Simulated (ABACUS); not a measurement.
# BN (F-43m) in ABACUS: equation of state

Aim: energy against volume of BN in PBEsol, for its equilibrium volume and stiffness.

Program: ABACUS 3.10.1. These are calculated values, not measurements. Logs are shortened: lines on timing, memory, paths and dates and some standing lists are left out, and cuts for length are marked.

**The experiment to reproduce.**

“Effect of nanostructuration on compressibility of cubic BN”, 2012, arxiv:1208.3664 quotes, for a bulk crystal of BN at 300 K: bulk modulus 395 ± 2 GPa.

The runs below are set against these values where they give the same quantity.

## 1. The crystal as given

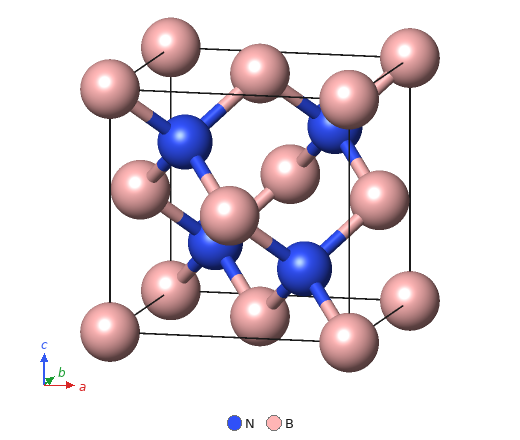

The structure, seen slightly off an axis (nitrogen blue, boron pink).

The cell is a database's computed one.

## 2. Equation of state, PBEsol, 5.60 Å³/atom (volume scaled by 0.94)

Input file INPUT:

```
INPUT_PARAMETERS
suffix              BN
calculation         scf
basis_type          pw
pseudo_dir          ./
symmetry            1
dft_functional      pbesol
ecutwfc             84
pseudo_rcut         7
nspin               1
nbands              8
ks_solver           dav
smearing_method     fd
smearing_sigma      0.00367493
scf_thr             1e-08
scf_nmax            100
mixing_type         broyden
mixing_beta         0.7
cal_force           1
cal_stress          1
kpar                4
```

Input file STRU:

```
ATOMIC_SPECIES
N 14.0070 N.upf
B 10.8100 B.upf

LATTICE_CONSTANT
1.8897261246

LATTICE_VECTORS
0.0000000000 1.7759905947 1.7759905947
1.7759905947 0.0000000000 1.7759905947
1.7759905947 1.7759905947 0.0000000000

ATOMIC_POSITIONS
Direct

N
0.0
1
0.2500000000 0.2500000000 0.2500000000 1 1 1

B
0.0
1
0.0000000000 0.0000000000 0.0000000000 1 1 1
```

Input file KPT:

```
K_POINTS
0
Gamma
13 13 13 0 0 0
```

Potentials or basis: PseudoDojo NC SR 0.4.1 PBEsol standard, plane waves.

Run with:

```
$ OMP_NUM_THREADS=1 mpirun -np 4 abacus > log
```

running log:

```text
ABACUS v3.10.1

               Atomic-orbital Based Ab-initio Computation at UStc

 ------------------------------------------------------------------------------------

 READING GENERAL INFORMATION
                           global_out_dir = OUT.BN/
                           global_in_card = INPUT
                               pseudo_dir = ./
                              orbital_dir =
                                    DSIZE = 4
                                    GSIZE = 1

 READING UNITCELL INFORMATION
                                    ntype = 2
                  lattice constant (Bohr) = 1.88973
              lattice constant (Angstrom) = 1

 READING ATOM TYPE 1
                               atom label = N
                      L=0, number of zeta = 1
                      L=1, number of zeta = 1
                      L=2, number of zeta = 1
             number of atom for this type = 1

 READING ATOM TYPE 2
                               atom label = B
                      L=0, number of zeta = 1
                      L=1, number of zeta = 1
                      L=2, number of zeta = 1
             number of atom for this type = 1

                        TOTAL ATOM NUMBER = 2
DIRECT COORDINATES
    atom                   x                   y                   z     mag                  vx                  vy                  vz
taud_N1            0.2500000000        0.2500000000        0.2500000000  0.0000        0.0000000000        0.0000000000        0.0000000000
taud_B1            0.0000000000        0.0000000000        0.0000000000  0.0000        0.0000000000        0.0000000000        0.0000000000

                          Volume (Bohr^3) = 75.6047
                             Volume (A^3) = 11.2034

 Lattice vectors: (Cartesian coordinate: in unit of a_0)
                   +0            +1.77599            +1.77599
             +1.77599                  +0            +1.77599
             +1.77599            +1.77599                  +0
 Reciprocal vectors: (Cartesian coordinate: in unit of 2 pi/a_0)
            -0.281533           +0.281533           +0.281533
            +0.281533           -0.281533           +0.281533
            +0.281533           +0.281533           -0.281533
 The esolver type has been set to : ksdft_pw

                PAO radial cut off (Bohr) = 7

 Read in pseudopotential file is N.upf
                     pseudopotential type = NC
          exchange-correlation functional = PBESOL
                 nonlocal core correction = 1
                        valence electrons = 5
                                     lmax = 1
                           number of zeta = 2
                     number of projectors = 4
                           L of projector = 0
                           L of projector = 0
                           L of projector = 1
                           L of projector = 1
                PAO radial cut off (Bohr) = 7

 Read in pseudopotential file is B.upf
                     pseudopotential type = NC
          exchange-correlation functional = PBESOL
                 nonlocal core correction = 1
                        valence electrons = 3
                                     lmax = 1
                           number of zeta = 2
                     number of projectors = 4
                           L of projector = 0
                           L of projector = 0
                           L of projector = 1
                           L of projector = 1
     initial pseudo atomic orbital number = 8

 SETUP THE ELECTRONS NUMBER
             electron number of element N = 5
       total electron number of element N = 5
             electron number of element B = 3
       total electron number of element B = 3
            AUTOSET number of electrons:  = 8
                           occupied bands = 4
                                   NBANDS = 8
                                   NLOCAL = 18

 SETUP THE PLANE WAVE BASIS
 energy cutoff for charge/potential (unit:Ry) = 336
            fft grid for charge/potential = [ 27, 27, 27 ]
                        fft grid division = [ 1, 1, 1 ]
        big fft grid for charge/potential = [ 27, 27, 27 ]
                                     nbxx = 19683
                                     nrxx = 19683

 SETUP PLANE WAVES FOR CHARGE/POTENTIAL
                    number of plane waves = 7799
                         number of sticks = 511

 PARALLEL PW FOR CHARGE/POTENTIAL
     PROC   COLUMNS(POT)             PW
        1            511           7799
 --------------- sum -------------------
        1            511           7799
                            number of |g| = 129
                                  max |g| = 30.0399
                                  min |g| = 0

----------- Double Check Mixing Parameters Begin ------------
mixing_type: broyden
mixing_beta: 0.7
mixing_gg0: 1
mixing_gg0_min: 0.1
mixing_ndim: 8
[... 70 lines left out ...]
       6  0.38461538  0.38461538  0.38461538  0.0036       5
[... 22 lines left out ...]
      29  0.30769231  0.15384615  0.15384615  0.0055      37
      30  0.23076923  0.23076923  0.00000000  0.0027      42
[... 54 further k points ...]

                               nkstot now = 84
[... K-POINTS DIRECT COORDINATES: 84 rows ...]

           k-point number in this process = 21
       minimum distributed K point number = 21
[... stars of the k points ...]

[... K-POINTS CARTESIAN COORDINATES: 21 rows ...]

[... K-POINTS DIRECT COORDINATES: 21 rows ...]

 SETUP PLANE WAVES FOR WAVE FUNCTIONS
     energy cutoff for wavefunc (unit:Ry) = 84
              fft grid for wave functions = [ 27, 27, 27 ]
                    number of plane waves = 1471
                         number of sticks = 169

 PARALLEL PW FOR WAVE FUNCTIONS
     PROC   COLUMNS(POT)             PW
        1            169           1471
 --------------- sum -------------------
        1            169           1471

 SETUP NONLOCAL PSEUDOPOTENTIALS IN PLANE WAVE BASIS
 N non-local projectors:
 projector 1 L=0
 projector 2 L=0
 projector 3 L=1
 projector 4 L=1
 B non-local projectors:
 projector 1 L=0
 projector 2 L=0
 projector 3 L=1
 projector 4 L=1
      TOTAL NUMBER OF NONLOCAL PROJECTORS = 16

 Init Non-Local PseudoPotential table :
 Init Non-Local-Pseudopotential done.

                                     npwx = 986

 Make real space PAO into reciprocal space.
       max mesh points in Pseudopotential = 701
     dq(describe PAO in reciprocal space) = 0.01
                                    max q = 1104

 number of pseudo atomic orbitals for N is 2
WARNING: norm of atomic wavefunction # 2 of atomic type N is 0.999902, renormalized

 number of pseudo atomic orbitals for B is 2
WARNING: norm of atomic wavefunction # 1 of atomic type B is 0.999867, renormalized
WARNING: norm of atomic wavefunction # 2 of atomic type B is 0.997368, renormalized

 -------------------------------------------
 SELF-CONSISTENT
 -------------------------------------------
                                 init_chg = atomic

 PW ALGORITHM --------------- ION=   1  ELEC=   1--------------------------------

 Density error is 0.21699503464
                          Error Threshold = 0.01
----------------------------------------------------------
     Energy           Rydberg                 eV
----------------------------------------------------------
 E_KohnSham     -26.6886577999       -363.1178180510
 E_Harris       -25.6594192728       -349.1143094815
 E_Fermi        1.0615532653         14.4431731392
----------------------------------------------------------
[... 51 lines left out ...]
 Density error is 3.76023067057e-09
                          Error Threshold = 1.08792079407e-08
----------------------------------------------------------
     Energy           Rydberg                 eV
----------------------------------------------------------
 E_KohnSham     -26.7419252440       -363.8425588082
 E_KS(sigma->0) -26.7419252440       -363.8425588082
 E_Harris       -26.7418931687       -363.8421224017
 E_band         2.2519859039         30.6398401090
 E_one_elec     5.3796992868         73.1945638271
 E_Hartree      3.4360006233         46.7491868081
 E_xc           -8.7495042872        -119.0431129819
 E_Ewald        -26.8081208668       -364.7431964615
 E_entropy(-TS) -0.0000000000        -0.0000000000
 E_descf        0.0000000000         0.0000000000
 E_exx          0.0000000000         0.0000000000
 E_Fermi        0.9787166047         13.3161225511
----------------------------------------------------------

 charge density convergence is achieved
 final etot is -363.84255881 eV
 EFERMI = 13.316122551 eV

 STATE ENERGY(eV) AND OCCUPATIONS    NSPIN == 1
 1/21 kpoint (Cartesian) = 0.0000 0.0000 0.0000 (941 pws)
       1       -8.86227    0.000910332
       2        11.9931    0.000910332
       3        11.9931    0.000910332
       4        11.9931    0.000910332
       5        21.0760    3.60947e-71
       6        21.0760    3.60947e-71
       7        21.0760    3.60947e-71
       8        23.1357    4.64515e-89

 2/21 kpoint (Cartesian) = 0.021656 0.021656 0.021656 (950 pws)
       1       -8.71117     0.00728266
       2        11.1748     0.00728266
       3        11.8274     0.00728266
       4        11.8274     0.00728266
       5        21.3127    2.53873e-72
       6        21.3262    1.94023e-72
       7        21.3262    1.94023e-72
       8        23.5936        0.00000
[... 31 lines left out ...]
 6/21 kpoint (Cartesian) = 0.10828 0.10828 0.10828 (984 pws)
       1       -5.42679     0.00728266
       2        2.39448     0.00728266
       3        10.1339     0.00728266
       4        10.1339     0.00728266
       5        22.6944    2.53351e-84
       6        23.0048    5.10022e-87
       7        23.0048    5.10022e-87
       8        27.3281        0.00000

[... levels at 15 further k points ...]

------------------------------------------------------------------------------------------
 TOTAL-FORCE (eV/Angstrom)
------------------------------------------------------------------------------------------
                        N1         0.0000000000         0.0000000000         0.0000000000
                        B1         0.0000000000         0.0000000000         0.0000000000
------------------------------------------------------------------------------------------

----------------------------------------------------------------
 TOTAL-STRESS (KBAR)
----------------------------------------------------------------
       195.2961980930        -0.0000000000        -0.0000000000
         0.0000000000       195.2961980930        -0.0000000000
         0.0000000000        -0.0000000000       195.2961980930
----------------------------------------------------------------
 TOTAL-PRESSURE: 195.296198 KBAR

 --------------------------------------------
 !FINAL_ETOT_IS -363.8425588081553315 eV
 --------------------------------------------
```

Run time: 4.9 s. Hardware: 4 MPI ranks of AMD EPYC 7R43 (Zen 3), shared host; peak memory 0.2 GiB.

What came out:

| Quantity | Value |
| --- | --- |
| Free energy | -363.8426 eV |
| Pressure | 19.5 GPa |
| Band gap on the k mesh | 4.48 eV, indirect (least direct gap 9.08 eV) |

Caveat: an odd mesh through Γ misses points on the zone boundary, where band edges often lie.

## 3. Equation of state, PBEsol, 5.72 Å³/atom (volume scaled by 0.96)

INPUT is that of step 2.

Changes to STRU since step 2:

```diff
@@ -8,5 +8,5 @@
 LATTICE_VECTORS
-0.0000000000 1.7759905947 1.7759905947
-1.7759905947 0.0000000000 1.7759905947
-1.7759905947 1.7759905947 0.0000000000
+0.0000000000 1.7884979828 1.7884979828
+1.7884979828 0.0000000000 1.7884979828
+1.7884979828 1.7884979828 0.0000000000
```

KPT is that of step 2.

Potentials or basis: PseudoDojo NC SR 0.4.1 PBEsol standard, plane waves.

Run with:

```
$ OMP_NUM_THREADS=1 mpirun -np 4 abacus > log
```

Wall time 4.6 s (4 MPI ranks of AMD EPYC 7R43 (Zen 3), shared host); peak memory 0.2 GiB.

Results (log left out):

| Property | Result |
| --- | --- |
| Free energy | -363.8647 eV |
| Pressure | 10.3 GPa |
| Band gap on the k mesh | 4.46 eV, indirect (least direct gap 8.98 eV) |

Caveat: an odd mesh through Γ misses points on the zone boundary, where band edges often lie.

## 4. Equation of state, PBEsol, 5.84 Å³/atom (volume scaled by 0.98)

INPUT is that of step 3.

Changes to STRU since step 3:

```diff
@@ -8,5 +8,5 @@
 LATTICE_VECTORS
-0.0000000000 1.7884979828 1.7884979828
-1.7884979828 0.0000000000 1.7884979828
-1.7884979828 1.7884979828 0.0000000000
+0.0000000000 1.8008328414 1.8008328414
+1.8008328414 0.0000000000 1.8008328414
+1.8008328414 1.8008328414 0.0000000000
```

KPT is that of step 3.

Run with:

```
$ OMP_NUM_THREADS=1 mpirun -np 4 abacus > log
```

Wall time 6 s (4 MPI ranks of AMD EPYC 7R43 (Zen 3), shared host); peak memory 0.24 GiB.

Results (log left out):

```yaml
Free_energy: -363.8736 eV
Pressure: 1.9 GPa
Band_gap_on_the_k_mesh: 4.43 eV, indirect (least direct gap 8.88 eV)
```

Caveat: an odd mesh through Γ misses points on the zone boundary, where band edges often lie.

## 5. Equation of state, PBEsol, 5.96 Å³/atom

INPUT is that of step 4.

Changes to STRU since step 4:

```diff
@@ -8,5 +8,5 @@
 LATTICE_VECTORS
-0.0000000000 1.8008328414 1.8008328414
-1.8008328414 0.0000000000 1.8008328414
-1.8008328414 1.8008328414 0.0000000000
+0.0000000000 1.8130010000 1.8130010000
+1.8130010000 0.0000000000 1.8130010000
+1.8130010000 1.8130010000 0.0000000000
```

KPT is that of step 4.

Run with:

```
$ OMP_NUM_THREADS=1 mpirun -np 4 abacus > log
```

It took 5.9 s on 4 MPI ranks of AMD EPYC 7R43 (Zen 3), shared host; peak memory 0.2 GiB.

It converged, with:

```yaml
Free_energy: -363.8707 eV
Pressure: -5.7 GPa
Band_gap_on_the_k_mesh: 4.41 eV, indirect (least direct gap 8.78 eV)
```

Caveat: an odd mesh through Γ misses points on the zone boundary, where band edges often lie.

## 6. Equation of state, PBEsol, 6.08 Å³/atom (volume scaled by 1.02)

INPUT is that of step 5.

Changes to STRU since step 5:

```diff
@@ -8,5 +8,5 @@
 LATTICE_VECTORS
-0.0000000000 1.8130010000 1.8130010000
-1.8130010000 0.0000000000 1.8130010000
-1.8130010000 1.8130010000 0.0000000000
+0.0000000000 1.8250079791 1.8250079791
+1.8250079791 0.0000000000 1.8250079791
+1.8250079791 1.8250079791 0.0000000000
```

KPT is that of step 5.

Potentials or basis: PseudoDojo NC SR 0.4.1 PBEsol standard, plane waves.

Run with:

```
$ OMP_NUM_THREADS=1 mpirun -np 4 abacus > log
```

Wall time 6 s (4 MPI ranks of AMD EPYC 7R43 (Zen 3), shared host); peak memory 0.2 GiB.

Results (log left out):

```
Free energy            : -363.8570 eV
Pressure               : -12.7 GPa
Band gap on the k mesh : 4.38 eV, indirect (least direct gap 8.69 eV)
```

Caveat: an odd mesh through Γ misses points on the zone boundary, where band edges often lie.

## 7. Equation of state, PBEsol, 6.20 Å³/atom (volume scaled by 1.04)

INPUT is that of step 6.

Changes to STRU since step 6:

```diff
@@ -8,5 +8,5 @@
 LATTICE_VECTORS
-0.0000000000 1.8250079791 1.8250079791
-1.8250079791 0.0000000000 1.8250079791
-1.8250079791 1.8250079791 0.0000000000
+0.0000000000 1.8368590123 1.8368590123
+1.8368590123 0.0000000000 1.8368590123
+1.8368590123 1.8368590123 0.0000000000
```

KPT is that of step 6.

Run with:

```
$ OMP_NUM_THREADS=1 mpirun -np 4 abacus > log
```

It took 5.9 s on 4 MPI ranks of AMD EPYC 7R43 (Zen 3), shared host; peak memory 0.2 GiB.

Results (log left out):

```yaml
Free_energy: -363.8333 eV
Pressure: -19.0 GPa
Band_gap_on_the_k_mesh: 4.35 eV, indirect (least direct gap 8.59 eV)
```

Caveat: an odd mesh through Γ misses points on the zone boundary, where band edges often lie.

## 8. Equation of state, PBEsol, 6.32 Å³/atom (volume scaled by 1.06)

INPUT is that of step 7.

Changes to STRU since step 7:

```diff
@@ -8,5 +8,5 @@
 LATTICE_VECTORS
-0.0000000000 1.8368590123 1.8368590123
-1.8368590123 0.0000000000 1.8368590123
-1.8368590123 1.8368590123 0.0000000000
+0.0000000000 1.8485590667 1.8485590667
+1.8485590667 0.0000000000 1.8485590667
+1.8485590667 1.8485590667 0.0000000000
```

KPT is that of step 7.

Run with:

```
$ OMP_NUM_THREADS=1 mpirun -np 4 abacus > log
```

Run time: 5.8 s. Hardware: 4 MPI ranks of AMD EPYC 7R43 (Zen 3), shared host; peak memory 0.2 GiB.

Results (log left out):

```yaml
Free_energy: -363.8007 eV
Pressure: -24.8 GPa
Band_gap_on_the_k_mesh: 4.33 eV, indirect (least direct gap 8.50 eV)
```

Caveat: an odd mesh through Γ misses points on the zone boundary, where band edges often lie.

## 9. Equation of state, PBEsol

Potentials or basis: PseudoDojo NC SR 0.4.1 PBEsol standard, plane waves.

No new run: the results of the series are fitted here.

Results:

```
Equilibrium volume                      : 5.87 Å³/atom
Bulk modulus                            : 385 GPa
Pressure derivative of the bulk modulus : 3.7
```

Energy against volume, from the lowest point:
| volume (Å³/atom) | energy (meV/atom) |
| --- | --- |
| 5.602 | 15.54 |
| 5.721 | 4.50 |
| 5.840 | 0.00 |
| 5.959 | 1.46 |
| 6.078 | 8.35 |
| 6.198 | 20.16 |
| 6.317 | 36.46 |

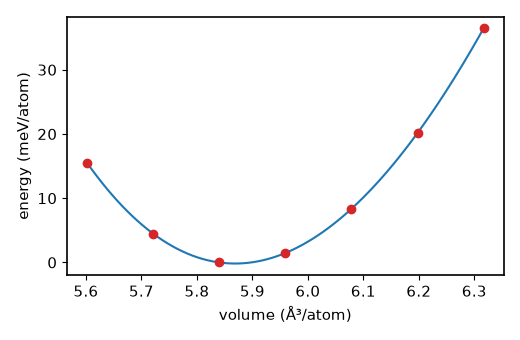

E(V) and its fit.

## 10. Comparison with measurements

Step 9. A measured bulk modulus of BN is 395 GPa (300 K; quoted in “Effect of nanostructuration on compressibility of cubic BN”, 2012, arxiv:1208.3664); the calculated 385 GPa misses it by -2.5 %. The fit is for a static lattice scaled at fixed shape and fixed fractional positions.
